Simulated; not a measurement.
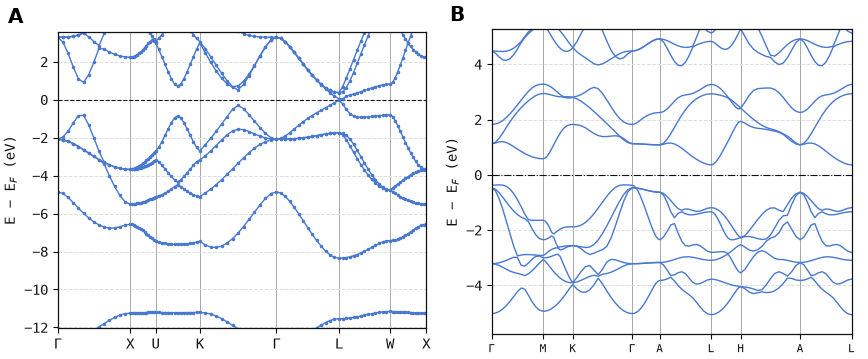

Two computed band structures (energies from the Fermi level, put mid-gap where there is a gap).

**Match each plot to its system.**
1. SnTe, space group Fm-3m (No. 225), 2 atoms in the cell; LDA, the program
2. ZrS₂, space group P-3m1 (No. 164), 3 atoms in the cell; PBEsol, the program

A is 1 (SnTe: gap 0.1 eV, path Γ–X–U–K–Γ–L–W–X); B is 2 (ZrS₂: gap 0.7 eV, path Γ–M–K–Γ–A–L–H–A–L).

Of two timed runs behind this, the shorter needed 14 s of wall time and the longer 23 s, on one thread of Arm Neoverse V2 or Intel Xeon 6975P-C (Granite Rapids). Shared hosts; development build.
